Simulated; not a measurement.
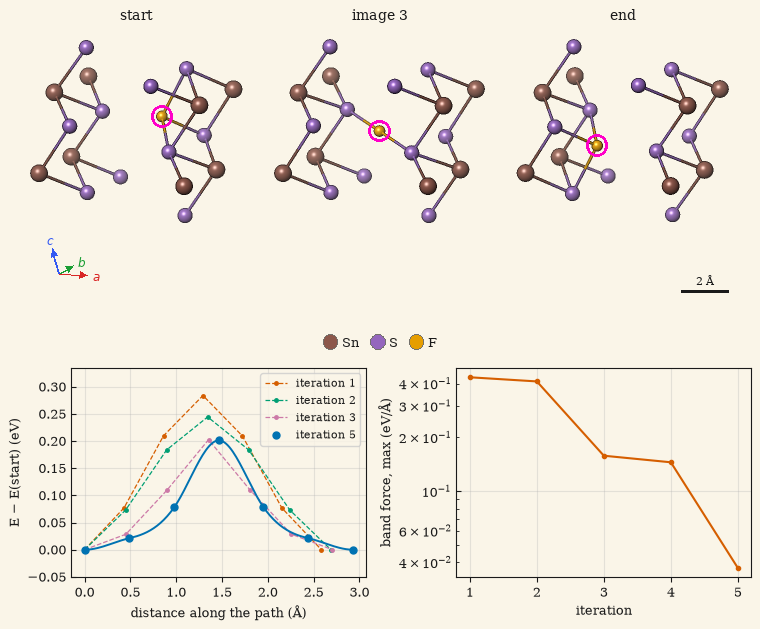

NEB run on a defect cell of composition Sn₄S₈F (cell charge −1) (13 atoms in the cell). Images are numbered from 0 (start) to 6 (end). The plot follows the band through its iterations. A ball-and-stick model of the atoms within 4.9 Å of the middle of the path, seen slightly off an axis. The moving atom is ringed, with any periodic copies. Bonds to atoms that aren't drawn are left out.

Computed with DFT PBE, scalar-relativistic, plane waves, PAW. Set-up: plane-wave cutoff 420 eV; k-point mesh 2 × 2 × 2; Gaussian smearing 0.02 eV; 5 movable images; climbing image.

**Did the band converge, and can the barrier be trusted?**

The run is converged, with reservations. The band converged in 5 iterations. The largest component of the band force went from 0.43 to 0.037 eV/Å. The climbing image converged on the top of the path. Its curvatures weren't checked. The first iteration put the highest image at 0.284 eV. The barrier is about 0.201 eV in both directions, with image 3 at the top; the ends have the same energy.

Limits of the set-up: the periodic images lie only 6.8 Å apart, so the values are limited by the cell's size; the cell is charged, on a uniform background, and energies carry no finite-size correction.

The run took 86 s on 4 threads of Arm Neoverse V2 (shared host), peak memory 1.6 GiB.
